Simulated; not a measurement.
# NiH2O2 (P-3m1): the volume at zero pressure

Where does the pressure of NiH2O2 (P-3m1) vanish?

Computed with an electronic-structure code (DFT PBE, scalar-relativistic, plane waves, PAW, unless a step's input says otherwise).

The runs add the D3(BJ) dispersion term to the functional named.

## 1. The structure to begin with

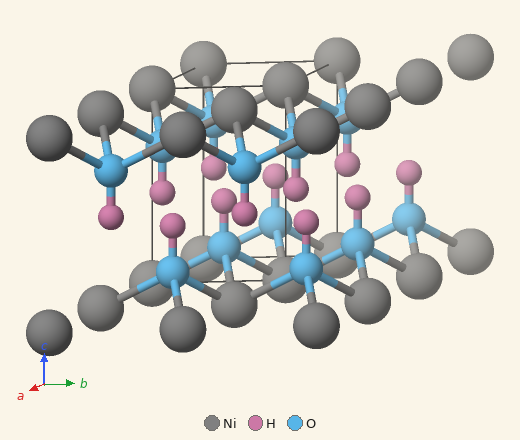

The starting structure, seen slightly off an axis (nickel grey, hydrogen pink, oxygen blue). 3×2×1 cells are drawn. Atoms on the faces are drawn again on the opposite ones.

Coordinates:

```xyz
5
Lattice="3.1268 0.0000 0.0000 -1.5634 2.7079 0.0000 0.0000 0.0000 4.6060" Properties=species:S:1:pos:R:3 pbc="T T T"
Ni    0.0000    0.0000    0.0000
H     0.0000    1.8053    2.0897
H     1.5634    0.9026    2.5163
O     0.0000    1.8053    0.9917
O     1.5634    0.9026    3.6143
```

The moments start at Ni 2.00 μB.

## 2. First run, at the start cell

input.yaml

```yaml
crystal:
  lattice:
    - [3.1268, 0.0, 0.0]
    - [-1.5634, 2.7078882326, 0.0]
    - [0.0, 0.0, 4.606]
  atoms:
    - { symbol: Ni, position: [0.0, 0.0, 0.0], spin: 2.0 }
    - { symbol: H, position: [0.3333333333, 0.6666666667, 0.4537] }
    - { symbol: H, position: [0.6666666667, 0.3333333333, 0.5463] }
    - { symbol: O, position: [0.3333333333, 0.6666666667, 0.2153] }
    - { symbol: O, position: [0.6666666667, 0.3333333333, 0.7847] }
basis:
  ecutwfc: 420
  ecutrho_ratio: 4
kpoints:
  mp_grid: { grid: [10, 10, 6] }
hamiltonian:
  xc: pbe
  dispersion: d3bj
scf:
  occupations: { method: gaussian, width: 0.05 }
output:
  forces: true
  stress: true
  eigenvalues: true
  populations: true
magnetization:
  spin_polarized: true
relax:
  f_tol: 0.01
  max_steps: 60
  cell: { stress_tol: 0.04 }
```

Started as:

```
$ dft run input.yaml --threads 2 --pin off --max-ram 5120MiB --backend cpu --events-out ev --progress --plain --runs-dir out
```

The program printed:

```text
Warning: RAYON_NUM_THREADS=2 ignored (pool sized by the plan → 2); use --threads N
Engine: dft, aarch64-unknown-linux-gnu
Pseudopotentials: kind: paw
Pseudopotential: Ni, paw, valence charge 18, recommended cutoff 420 eV (normal), Ni.paw
Pseudopotential: H, paw, valence charge 1, recommended cutoff 420 eV (normal), H.paw
Pseudopotential: O, paw, valence charge 6, recommended cutoff 420 eV (normal), O.paw
Functional definition: PBE
  parameter kappa = 0.804
  parameter beta = 0.06672455060314922
  exchange = pbe_x(kappa = kappa, mu = beta*pi^2/3)
  correlation = pbe_c(beta = beta)
Crystal: 5 atoms, lattice volume = 38.999 Å³
Basis set: ecut = 420 eV, 759 PW (Γ), exchange–correlation on 48×48×64 points (8 copies of the dense FFT grid, shifted against one another)
Bands: 22, of which v1, the nominal top of the filled ones, is band 16 counted from 1 (15 counted from 0)
Symmetry: 12 space group operations
Space group: P-3m1 (ITA 164), of the structure as read, at distance tolerance 3.4e-5 Å
Magnetic group: BNS 164.85 (UNI 1315), of the structure as read, at distance tolerance 3.4e-5 Å
k-points: 72 of 600
Non-local potential: Ni, projectors of the file, l = 0: 3, l = 1: 2, l = 2: 3, l = 3: 1
Non-local potential: H, projectors of the file, l = 0: 2, l = 1: 1
Non-local potential: O, projectors of the file, l = 0: 2, l = 1: 2, l = 2: 1
PAW form: soft (Blöchl's): semilocal exchange-correlation on the pseudo side does not see the compensation charge
PAW one-centre angular grid: Ni, 590 points (default); XC on 64 Gauss nodes
PAW one-centre angular grid: H, 110 points (default); XC on 64 Gauss nodes
PAW one-centre angular grid: O, 110 points (default); XC on 64 Gauss nodes
Initial density: superposition of atomic densities (chi_scale 0.1, normalization cell, long waves kept (reshape's long-wave potential 0.14 eV rms))
Starting moments: Σ|m| = 2 μB on 1 of 5 sites
Initial wavefunctions: pseudopotential atomic-orbital guess
Functional: x = pbe(κ = 0.804, μ = 0.2195149727645171), c = pbe(β = 0.06672455060314922)
SCF iter   1: F=—  HF=-7007.235531 eV  |F-HF|=—  |Δ(HF+E_count)|=         —  Δρ=2.02e-1 (↑8.56e-2 ↓2.02e-1)  dr2=2.55e1  dr2_m=1.47e0  M=1.641 μB ∫|m|=1.641 μB  β_m=0.30  ethr=3.10e-3  ⟨swp⟩=5.0  Hψ=13140  notcnv=0
Mixer restart at iter 1: flushing history
preconditioner: auto → none  [metal: Δε(μ)=0.006 eV  Ē_g=14.235 eV  σ=0.050 eV  W_gap=0.06  n_scr=8 (ndim 8)  ℏωp=29.1 eV  f_vac=0.003  D(μ)=2.05/eV (n_scr^D=22)  sad-step TF]
SCF iter   2: F=—  HF=-7006.364705 eV  |F-HF|=—  |Δ(HF+E_count)|=   8.71e-1  Δρ=6.42e-2 (↑4.43e-2 ↓6.42e-2)  dr2=4.67e0  dr2_m=2.71e-1  M=2.000 μB ∫|m|=2.004 μB  β_m=0.35  ethr=3.10e-3  ⟨swp⟩=3.3  Hψ=7997  notcnv=0  defer=180
SCF iter   3: F=—  HF=-7005.646685 eV  |F-HF|=—  |Δ(HF+E_count)|=   7.18e-1  Δρ=3.57e-2 (↑1.92e-2 ↓3.57e-2)  dr2=3.88e-1  dr2_m=9.04e-2  M=2.000 μB ∫|m|=2.013 μB  β_m=0.43  ethr=3.10e-3  ⟨swp⟩=2.9  Hψ=6363  notcnv=0  defer=190
SCF iter   4: F=—  HF=-7005.575600 eV  |F-HF|=—  |Δ(HF+E_count)|=   7.11e-2  Δρ=1.78e-2 (↑1.04e-2 ↓1.78e-2)  dr2=9.12e-2  dr2_m=2.78e-2  M=2.000 μB ∫|m|=2.022 μB  β_m=0.47  ethr=1.21e-3  ⟨swp⟩=2.4  Hψ=6199  notcnv=0  defer=191
SCF iter   5: F=—  HF=-7005.582598 eV  |F-HF|=—  |Δ(HF+E_count)|=         —  Δρ=8.41e-3 (↑3.07e-3 ↓8.41e-3)  dr2=1.62e-2  dr2_m=5.14e-3  M=2.000 μB ∫|m|=2.027 μB  β_m=0.47  ethr=2.85e-4  ⟨swp⟩=2.1  Hψ=5606  notcnv=0  defer=191
Mixer restart at iter 5: flushing history
SCF iter   6: F=—  HF=-7005.591105 eV  |F-HF|=—  |Δ(HF+E_count)|=   8.51e-3  Δρ=3.15e-3 (↑2.42e-3 ↓3.15e-3)  dr2=2.51e-3  dr2_m=1.77e-3  M=2.000 μB ∫|m|=2.029 μB  β_m=0.56  ethr=5.07e-5  ⟨swp⟩=2.0  Hψ=5188  notcnv=0  defer=191
SCF iter   7: F=—  HF=-7005.601533 eV  |F-HF|=—  |Δ(HF+E_count)|=   1.04e-2  Δρ=4.38e-3 (↑1.15e-3 ↓4.38e-3)  dr2=6.76e-3  dr2_m=1.12e-3  M=2.000 μB ∫|m|=2.031 μB  β_m=0.73  ethr=7.83e-6  ⟨swp⟩=2.0  Hψ=6486  notcnv=0  defer=191
SCF iter   8: F=—  HF=-7005.605954 eV  |F-HF|=—  |Δ(HF+E_count)|=   4.42e-3  Δρ=3.13e-3 (↑2.77e-3 ↓3.13e-3)  dr2=8.64e-3  dr2_m=2.88e-5  M=2.000 μB ∫|m|=2.032 μB  β_m=0.54  ethr=7.83e-6  ⟨swp⟩=2.3  Hψ=6427  notcnv=0  defer=194
SCF iter   9: F=—  HF=-7005.603964 eV  |F-HF|=—  |Δ(HF+E_count)|=   1.99e-3  Δρ=3.92e-4 (↑3.92e-4 ↓1.88e-4)  dr2=2.26e-5  dr2_m=1.81e-5  M=2.000 μB ∫|m|=2.033 μB  β_m=0.73  ethr=7.83e-6  ⟨swp⟩=2.7  Hψ=6786  notcnv=0  defer=193
SCF iter  10: F=—  HF=-7005.604018 eV  |F-HF|=—  |Δ(HF+E_count)|=   5.41e-5  Δρ=5.74e-5 (↑5.74e-5 ↓2.02e-5)  dr2=4.61e-7  dr2_m=4.36e-7  M=2.000 μB ∫|m|=2.033 μB  β_m=0.82  ethr=7.07e-8  ⟨swp⟩=2.0  Hψ=4980  notcnv=0  defer=191
SCF iter  11: F=—  HF=-7005.604018 eV  |F-HF|=—  |Δ(HF+E_count)|=   2.77e-8  Δρ=9.68e-6 (↑3.88e-6 ↓9.68e-6)  dr2=3.42e-8  dr2_m=6.68e-9  M=2.000 μB ∫|m|=2.033 μB  β_m=0.73  ethr=1.44e-9  ⟨swp⟩=2.1  Hψ=5126  notcnv=0  defer=191
SCF iter  12: F=-7005.604018 eV  HF=-7005.604018 eV  |F-HF|=2.42e-9  |Δ(HF+E_count)|=   9.96e-9  Δρ=3.05e-6 (↑7.76e-7 ↓3.05e-6)  dr2=3.70e-9  dr2_m=9.04e-10  M=2.000 μB ∫|m|=2.033 μB  ethr=1.07e-10  ⟨swp⟩=8.0  Hψ=14104  notcnv=0
WARN: dispersion: an atom stands within reach of a switch of its C6 between two reference coordination numbers of its element: through that C6 alone, e_disp changes by 0.025 eV or more while the distances to its neighbours run over a stretch of 0.05 Å that contains this geometry (sites counted from 0 in the run's list of atoms or, in a supercell that it derives, in that cell's: here a list of 5) — site 0 (Ni): coordination number 4.624 (about 4.00 to 5.25 with every neighbour 0.05 Å farther or nearer), switch near 4.043 between the references 6.292 (weight 0.97) and 1.794 (weight 0.00), e_disp changing by some 0.06 eV. This is how the published method behaves, and the energy and the forces stay consistent. Where you compare this geometry's total energy with another's, compare their components.e_disp too, and, where the geometries are yours to choose, keep both on one side of the switch, which a site's coordination number tells: a relaxation that ends in reach of it can search the other side under relax.adjacent_minimum: search, except where no move that the cell, the constraints and the symmetry allow carries the atom there
SCF 1 converged in 12 iterations: F = -7005.604018 eV  dr2 = 3.70e-9
relax step   1: F+E_penalty+E_count = -7005.60401759 eV  Δ(F+E_penalty+E_count) = +0.000e0 eV  max|allowed force component| = 3.834e0 eV/Å  Δτ_max = 0.0000 Å  P = -9.693 GPa  Ω = 38.999 Å³  (12 SCF iters, dr2 threshold 1.00e-7 eV, accepted)
[... from here on, the SCF cycles and remarks between the steps are left out ...]
relax step   2: F+E_penalty+E_count = -7006.05831789 eV  Δ(F+E_penalty+E_count) = -4.543e-1 eV  max|allowed force component| = 1.801e0 eV/Å  Δτ_max = 0.0525 Å  P = -3.177 GPa  Ω = 37.404 Å³  energy of the carried Pulay correction = +8.098e-3 eV  (8 SCF iters, dr2 threshold 5.00e-7 eV, accepted)
relax step   3: F+E_penalty+E_count = -7006.11899070 eV  Δ(F+E_penalty+E_count) = -6.067e-2 eV  max|allowed force component| = 1.130e0 eV/Å  Δτ_max = 0.1090 Å  P = +3.113 GPa  Ω = 38.477 Å³  energy of the carried Pulay correction = +2.616e-3 eV  (8 SCF iters, dr2 threshold 5.00e-7 eV, accepted)
relax step   4: F+E_penalty+E_count = -7006.14623276 eV  Δ(F+E_penalty+E_count) = -2.724e-2 eV  max|allowed force component| = 2.236e-1 eV/Å  Δτ_max = 0.0471 Å  P = -0.048 GPa  Ω = 38.079 Å³  energy of the carried Pulay correction = +4.631e-3 eV  (8 SCF iters, dr2 threshold 5.00e-7 eV, accepted)
relax step   5: F+E_penalty+E_count = -7006.14645665 eV  Δ(F+E_penalty+E_count) = -2.239e-4 eV  max|allowed force component| = 4.199e-2 eV/Å  Δτ_max = 0.0149 Å  P = +0.071 GPa  Ω = 38.332 Å³  energy of the carried Pulay correction = +3.347e-3 eV  (6 SCF iters, dr2 threshold 5.00e-7 eV, accepted)
relax step   6: F+E_penalty+E_count = -7006.14622039 eV  Δ(F+E_penalty+E_count) = +2.363e-4 eV  max|allowed force component| = 4.886e-3 eV/Å  Δτ_max = 0.0028 Å  P = +0.033 GPa  Ω = 38.393 Å³  energy of the carried Pulay correction = +3.039e-3 eV  (6 SCF iters, dr2 threshold 1.10e-7 eV, accepted)
relax step   7: F+E_penalty+E_count = -7006.14619337 eV  Δ(F+E_penalty+E_count) = +2.701e-5 eV  max|allowed force component| = 4.201e-4 eV/Å  Δτ_max = 0.0001 Å  P = +0.009 GPa  Ω = 38.399 Å³  energy of the carried Pulay correction = +3.011e-3 eV  (5 SCF iters, dr2 threshold 1.07e-8 eV, accepted)
relax step   8: F+E_penalty+E_count = -7006.14463324 eV  Δ(F+E_penalty+E_count) = +1.560e-3 eV  max|allowed force component| = 5.161e-4 eV/Å  Δτ_max = 0.0000 Å  P = +0.009 GPa  Ω = 38.399 Å³  stress off target by 2.77e-1 GPa  SCF on the basis re-selected at this cell (its energy is not comparable with the rows above)  (9 SCF iters)
relax step   9: F+E_penalty+E_count = -7006.14536878 eV  Δ(F+E_penalty+E_count) = -7.355e-4 eV  max|allowed force component| = 1.315e-3 eV/Å  Δτ_max = 0.0079 Å  P = +0.070 GPa  Ω = 38.277 Å³  energy of the carried Pulay correction = +5.489e-4 eV  (7 SCF iters, dr2 threshold 1.92e-7 eV, accepted)
relax step  10: F+E_penalty+E_count = -7006.14519123 eV  Δ(F+E_penalty+E_count) = +1.776e-4 eV  max|allowed force component| = 5.367e-4 eV/Å  Δτ_max = 0.0008 Å  P = -0.006 GPa  Ω = 38.311 Å³  energy of the carried Pulay correction = +3.643e-4 eV  (6 SCF iters, dr2 threshold 1.53e-8 eV, accepted)
relax step  11: F+E_penalty+E_count = -7006.14505299 eV  Δ(F+E_penalty+E_count) = +1.382e-4 eV  max|allowed force component| = 5.635e-4 eV/Å  Δτ_max = 0.0000 Å  P = -0.019 GPa  Ω = 38.311 Å³  stress off target by 5.83e-2 GPa  SCF on the basis re-selected at this cell (its energy is not comparable with the rows above)  (7 SCF iters)
relax step  12: F+E_penalty+E_count = -7006.14513789 eV  Δ(F+E_penalty+E_count) = -8.490e-5 eV  max|allowed force component| = 5.471e-5 eV/Å  Δτ_max = 0.0009 Å  P = -0.001 GPa  Ω = 38.293 Å³  energy of the carried Pulay correction = +8.075e-5 eV  (5 SCF iters, dr2 threshold 8.51e-9 eV, accepted)
relax step  13: F+E_penalty+E_count = -7006.14508812 eV  Δ(F+E_penalty+E_count) = +4.977e-5 eV  max|allowed force component| = 2.088e-4 eV/Å  Δτ_max = 0.0000 Å  P = -0.003 GPa  Ω = 38.293 Å³  stress off target by 7.97e-3 GPa  SCF on the basis re-selected at this cell (its energy is not comparable with the rows above)  (6 SCF iters)
basis re-selected at this cell: Δ(F+E_penalty+E_count) = +4.977e-5 eV, ΔP = -0.001 GPa vs the last step (what re-selecting the basis moved, of the pressure what is left beyond the Pulay correction that the steps carried, after the strain that the cell walked since its last selection, with what the two solves' SCF thresholds leave and, on support functions, any second-order correction that the steps lacked; it is no measure of the basis error at this ecutwfc). This SCF's stress stands 7.97e-3 GPa from its target on what of the cell is left free (relax.cell.stress_tol is 4.00e-2 GPa) and its largest allowed force component is 2.09e-4 eV/Å (relax.f_tol is 1.00e-2 eV/Å): within both
SCF converged after 6 iterations
Magnetization: 2.0000 μB (17.0000 up, 15.0000 down)
Absolute magnetization: 2.0353 μB (∫|ρ↑−ρ↓|, with the PAW one-centre terms)
Spin contamination: 0.0023 ħ² per cell (⟨S²⟩ above its minimum at these occupations)
Per-site moments (μB) at R_I (Å): [(1.5975108248131469, 0.8560934037445445), (0.0013462430153931876, 0.40153635992226094), (0.0013462430153931841, 0.40153635992226083), (0.07508572303295569, 0.40153635992226094), (0.07508572303295569, 0.40153635992226083)]
Free energy (F): -7006.145088 eV
Harris-Foulkes:  -7006.145088 eV  (|F-HF|=9.09e-13)
Internal energy: -7006.145088 eV  (E = F + TS)
E sigma→0 (E₀):  -7006.145088 eV
Fermi energy:    8.250850 eV
--- Per-component energies (eV) ---
  E_band       = -493.032701
  E_kinetic    = 654.405501
  E_local      = -5668.299858  (includes V_loc(G=0)·N_el)
  E_nonlocal   = 742.815709
  E_hartree    = 2348.630435
  E_xc         = -246.898481
  E_vxc        = -316.272626  (∫ρ·V_xc dr)
  E_paw        = -1950.762433  (= ΣΔE_a)
  E_vpaw       = -602.945478  (= ΣTr[D̂ρ^β])
  E_aug_tail   = 0.003049  (compensation charges beyond the density's cutoff)
  E_ewald      = -2885.409316
  E_disp       = -0.629694  (pairwise vdW)
  E_smearing   = -0.000000  (= −TS)
  E_closure    = -0.000000  (closes the sum)
  Σ components = -7006.145088   (vs F -7006.145088, Δ=0.00e0)
--- Forces (eV/Å), atoms counted from 1 ---
  atom   1  Ni    -0.00000000     0.00000000     0.00000000
  atom   2  H     -0.00000000    -0.00000000     0.00020880
  atom   3  H      0.00000000     0.00000000    -0.00020880
  atom   4  O     -0.00000000    -0.00000000    -0.00008429
  atom   5  O      0.00000000     0.00000000     0.00008429
  max |Σ_I F_I| component: 7.23e-20 eV/Å
--- Stress (GPa, compression-positive) ---
       -0.000094       0.000000       0.000000
        0.000000      -0.000094      -0.000000
        0.000000      -0.000000      -0.007969
  P = ⅓ Tr σ = -0.0027 GPa (-0.027 kbar)
--- Band table (eV; the first three rows and the last of 144) ---
  k-point 0 ↑: bands = ["-96.4188", "-56.8285", "-56.8285", "-56.7254", "-13.2288", "-11.6898", "-1.8423", "2.2350", "2.4728", "2.4728", "5.1144", "5.1144", "5.7394", "5.7394", "6.0726", "7.5129", "7.5129", "9.7697", "13.6262", "18.1363", "22.1660", "22.1660"]
  k-point 1 ↑: bands = ["-96.4188", "-56.8285", "-56.8285", "-56.7254", "-13.1425", "-11.8133", "-1.6245", "1.8983", "2.4908", "2.4908", "5.0605", "5.0605", "5.7412", "5.7412", "6.0601", "7.5540", "7.5540", "10.1920", "13.7880", "17.8018", "21.6051", "22.0942"]
  k-point 2 ↑: bands = ["-96.4188", "-56.8285", "-56.8285", "-56.7254", "-12.8989", "-12.1294", "-1.0529", "1.1210", "2.5282", "2.5282", "4.9580", "4.9580", "5.7414", "5.7414", "6.0361", "7.6335", "7.6335", "11.1817", "13.9088", "17.4397", "19.9527", "21.9917"]
  k-point 71 ↓: bands = ["-94.3295", "-54.7686", "-54.7665", "-54.7555", "-11.8468", "-11.7931", "-0.0708", "-0.0497", "2.8754", "3.6027", "3.6393", "3.7000", "6.9371", "7.1708", "7.1727", "9.3650", "9.4373", "15.2076", "15.7710", "16.3696", "17.5078", "19.4747"]
--- Relaxed structure (10 steps of the walk, 10 accepted, 3 SCFs on fresh bases) ---
  F+E_penalty+E_count = -7006.14508812 eV   max|allowed force component| = 2.088e-4 eV/Å   (the final SCF, on the basis selected at the relaxed cell)
  cell:  # Å, volume = 38.2934 Å³
    - [3.1529306567307156, 4.912989499775519e-33, 1.3373838133801583e-32]
    - [-1.5764653283653578, 2.730518045099553, -7.773651387954988e-32]
    - [2.3188419879836716e-32, -1.3513589841605427e-31, 4.447993961323855]
  atoms:
    - { symbol: Ni, position: [3.676050301349348e-34, -6.638141829993624e-34, 1.1239829295740956e-19] }
    - { symbol: H, position: [0.33333333333333337, 0.6666666666666667, 0.44293774901082916] }
    - { symbol: H, position: [0.6666666666666667, 0.33333333333333337, 0.557062250989171] }
    - { symbol: O, position: [0.33333333333333337, 0.6666666666666667, 0.22409269502390752] }
    - { symbol: O, position: [0.6666666666666667, 0.33333333333333337, 0.7759073049760926] }
--- Löwdin populations: 5 sites ---
  site symbol       q [e]    m [muB]
     0     Ni     16.8700     1.5609
     1      H      0.6422     0.0028
     2      H      0.6422     0.0028
     3      O      6.8261     0.2172
     4      O      6.8261     0.2172
  spilling = 0.006042 (of n_electrons = 32.000000)
```

Run time: 60 s. Hardware: 2 threads of Arm Neoverse V1, shared host; peak memory 0.41 GiB.

How the relaxation went:

| step | energy from step 1 (meV/atom) | largest force component (eV/Å) | pressure (GPa) | volume (Å³/atom) |
| --- | --- | --- | --- | --- |
| 1 | 0.0 | 3.834 | -9.69 | 7.800 |
| 2 | -90.9 | 1.801 | -3.18 | 7.481 |
| 3 | -103.0 | 1.130 | 3.11 | 7.695 |
| 4 | -108.4 | 0.224 | -0.05 | 7.616 |
| 5 | -108.5 | 0.042 | 0.07 | 7.666 |
| 6 | -108.4 | 0.005 | 0.03 | 7.679 |
| 7 | -108.4 | 0.000 | 0.01 | 7.680 |
| 8 | -108.1 | 0.001 | 0.01 | 7.680 |
| 9 | -108.3 | 0.001 | 0.07 | 7.655 |
| 10 | -108.2 | 0.001 | -0.01 | 7.662 |
| 11 | -108.2 | 0.001 | -0.02 | 7.662 |
| 12 | -108.2 | 0.000 | 0.00 | 7.659 |
| 13 | -108.2 | 0.000 | 0.00 | 7.659 |

Step 1 is the start. Steps 8, 11 repeat a cell on a basis chosen anew, so the energy can jump there without a move. Step 13 repeats the geometry before it on a plane-wave basis chosen anew for the final cell, which leaves the energy as it was. The run keeps the 12 symmetry operations that it found, so it can't reach a distortion that breaks them.

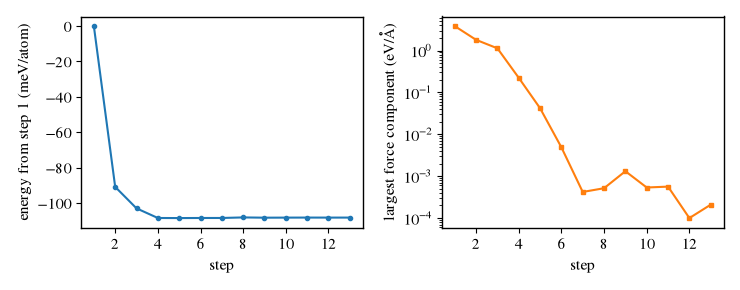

Energy (left) and largest force (right) by step.

Result: volume 7.659 Å³/atom, pressure 0.00 GPa, mesh gap 1.16 eV, moments in the atoms' spheres Ni 1.60; O 0.08 μB.

## 3. Outcome

```
              quantity                                                                       value
                volume                                                               7.659 Å³/atom
              pressure                                                                    0.00 GPa
     conventional cell  a = 3.153 Å, b = 3.153 Å, c = 4.448 Å, α = 90.00°, β = 90.00°, γ = 120.00°
       gap on the mesh                                                                     1.16 eV
moments in the spheres                                                          Ni 1.60; O 0.08 μB
```

The volume went from 7.80 to 7.66 Å³/atom (-1.8 %), where 0.00 GPa is left. Only the order of the starting moments is followed; others weren't tried in this session.

These are semilocal Kohn-Sham gaps, which aren't the measured quantity. Such gaps usually fall short of the measured ones.
